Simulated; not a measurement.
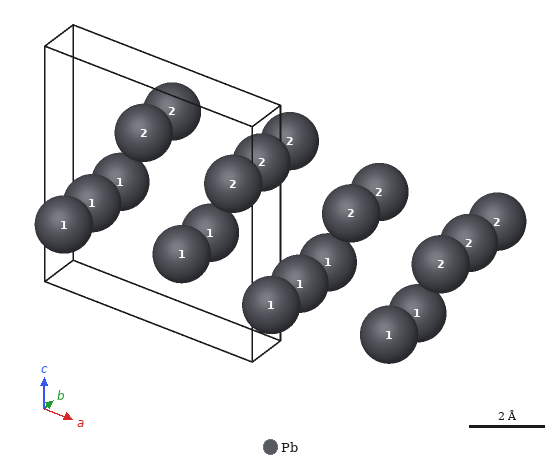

This is a symmetric starting cell of Pb. The picture is a spheres-only view of the conventional cell (2 times the calculation's cell), repeated 2 × 2 × 1 with one cell outlined, seen slightly off an axis. Lengths and directions refer to the drawn axes.

All numbers below come from DFT r2SCAN, scalar-relativistic, plane waves, PAW. Set-up: plane-wave cutoff 500 eV; k-point mesh 14 × 14 × 8; occupations gaussian; smearing width 0.1 eV; no spin polarisation.

Now this is done to it. The cell is strained by −3.1 % along b, −3.2 % along a, −4.6 % along [1 0 3] (volume −10.5 %) and atoms are displaced by 0.06 Å relative to the cell: Pb2 0.06 Å roughly along −c. No relaxation follows. The starting cell wasn't computed here and needn't be at equilibrium, so the pressure needn't be due to the change alone.

The input:
```yaml
crystal:
  lattice:
    - [2.9420095029, -1.6963400924, 0.0018839362]
    - [2.9420095029, 1.6963400924, 0.0018839362]
    - [-2.0444330408, 0.0, 5.8115824647]
  atoms:
    - { symbol: Pb, position: [0.0903999288, 0.0903999288, 0.2826193677] }
    - { symbol: Pb, position: [0.9096000712, 0.9096000712, 0.7173806323] }
basis:
  ecutwfc: 500
kpoints:
  mp_grid: { grid: [14, 14, 8] }
hamiltonian:
  xc: r2scan
scf:
  occupations: { method: gaussian, width: 0.1 }
output:
  forces: true
  stress: true
  eigenvalues: true
```

Command:
```bash
dft run input.yaml --threads 1 --pin off --max-ram 1331MiB --backend cpu --events-out ev --progress --plain --runs-dir out
```

Q: Predict the response.

A: Near-neighbour distances before and after: Pb–Pb 3.449 → 3.193 Å, Pb–Pb 3.408 → 3.201 Å, Pb–Pb 3.505 → 3.393 to 3.396 Å, Pb–Pb 3.337 → 3.287 Å. The space group stays C2/m (No. 12). The pressure is 6.8 GPa (not all of it need come from the change, since the unchanged cell can be under pressure at this level too). The principal stresses (compression positive) are 8.6 GPa along [1 0 3], 6.0 GPa along a, 5.8 GPa along b. The largest forces, 0.7 eV/Å, act on Pb1 and Pb2; on Pb2 it points along [1 0 3]. The forces mostly point back along the displacements (cosine −0.91).

The changed structure in the same view:

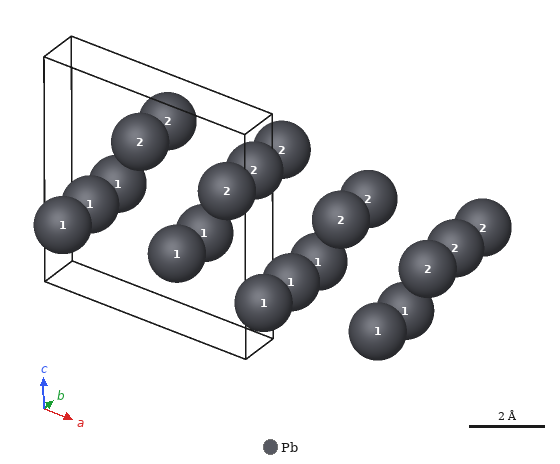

The r2SCAN single point behind this (2 atoms in its input) took 1.9 min on one thread (processor not recorded). The program was a development build.
